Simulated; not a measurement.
Input of the run:

```yaml
crystal:
  lattice:
    - [3.1835163552, 0.0, 0.0]
    - [-1.5917581776, 2.7570060369, 0.0]
    - [0.0, 0.0, 16.95057789]
  atoms:
    - { symbol: W, position: [0.0, 0.0, 0.0] }
    - { symbol: S, position: [0.3333333333, 0.6666666667, 0.09200051] }
    - { symbol: S, position: [0.3333333333, 0.6666666667, 0.90799949] }
kpoints:
  mp_grid: { grid: [8, 8, 2] }
  band_path:
    path:
      - [0.0, 0.0, 0.0]
      - [0.5, 0.0, 0.0]
      - [0.3333333333, 0.3333333333, 0.0]
      - [0.0, 0.0, 0.0]
      - [0.0, 0.0, 0.5]
      - [0.5, 0.0, 0.5]
      - [0.3333333333, 0.3333333333, 0.5]
      - [0.0, 0.0, 0.5]
    npoints: 10
scf:
  occupations: { method: fermi_dirac, width: 0.05 }
hamiltonian:
  xc: pbesol
  pseudopotentials: { kind: all_electron, lapw: { basis_error: 0.002 } }
output:
  forces: true
  stress: true
  eigenvalues: true
```

System: a single 1H layer of WS$_{2}$, 3 atoms in the cell.

PBEsol, all-electron LAPW, no spin polarisation, no spin-orbit coupling, 8×8×2 k mesh.

What does the calculation give for the electronic structure? The path is Γ–M–K–Γ.

The material is gapped. The gap along this path is 1.78 eV, from the valence-band top at Γ to the conduction-band bottom at K; the smallest direct gap, at K, is only slightly larger at 1.78 eV. At K the top valence band lies only 0.01 eV lower. The top valence level at Γ is a single band, not degenerate (spin aside). The top valence band spans 1.2 eV and the lowest conduction band 1.1 eV. The direct gaps are 3.76 eV at M, 1.78 eV at K and 2.89 eV at Γ.

Spin-orbit coupling is left out, which matters for W. The measured monolayer has a direct gap at K; the cell width and spin-orbit coupling decide how near Γ comes to the top. LDA, GGA and most meta-GGA functionals understate gaps.

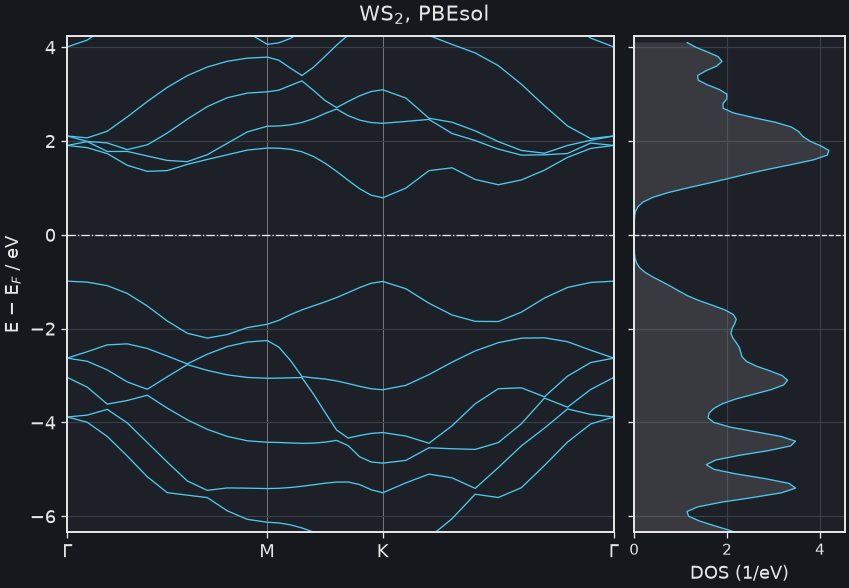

Band structure and density of states. Energies are counted from the Fermi level. The DOS curve is built from the levels of the k mesh with Gaussians 0.55 eV wide, which also blur the band edges; ripples of that width can come from the mesh.

Time and hardware: the PBEsol band structure behind this (3 atoms in its input) took 38 s of wall time on 2 threads of Arm Neoverse V2, with a peak memory of 0.42 GiB. Launch command: `dft run input.yaml --threads 2 --pin off --max-ram 8192MiB --backend cpu --events-out ev --progress --plain --runs-dir out`. The host was shared, and the program was a development build.
